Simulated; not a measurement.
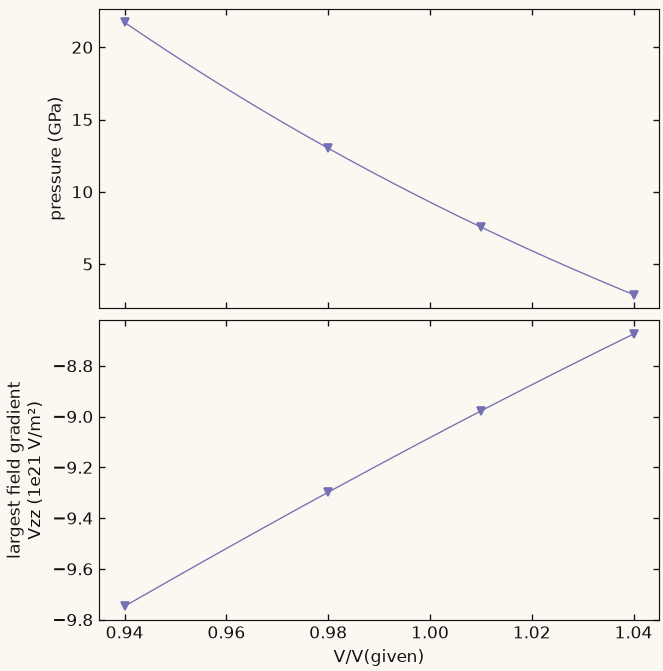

The picture above shows the pressure and largest field gradient Vzz against V/V(given) for MoS₂, space group R3m (No. 160).

Cell as given: a = 6.390 Å, b = 6.390 Å, c = 6.390 Å, α = 28.66°, β = 28.66°, γ = 28.66°; 3 atoms.

Calculation: periodic Kohn-Sham DFT of a crystal at fixed atoms, scaled to the stated factor times the given cell; pressure positive in compression. Level: PBE.

```csv
setting,value
method,all-electron PAW
relativity,scalar
k mesh,13×13×13
occupations,Fermi–Dirac
smearing width,0.05 eV
nucleus,Gaussian
```

V(given) is 17.68 Å³/atom.

**Read off the course of the pressure.**

It falls from 21.7 GPa at V/V(given) 0.94 to 2.9 GPa at 1.04.

**How does the largest field gradient Vzz vary with V/V(given)?**

It rises from −9.747 1e21 V/m² at V/V(given) 0.94 to −8.675 1e21 V/m² at 1.04.

Caveats: field gradient without spin-orbit coupling on heavy atoms; the volumes run don't bracket the minimum of the energy, so any equilibrium value is extrapolated; the atomic fractions, and in a volume scan the shape, are frozen while scaling, which makes layered, chain and framework solids too stiff.

Run times: 4 timed runs behind this (inputs of 3 atoms) took 48 to 56 s of wall time each, on one thread of Intel Xeon Platinum 8488C (Sapphire Rapids). Launch command: `dft run input.yaml --threads 1 --pin off --max-ram 4096MiB --backend cpu --events-out ev --progress --plain --runs-dir out`. The hosts were shared, so the times are rough. The program was a development build.
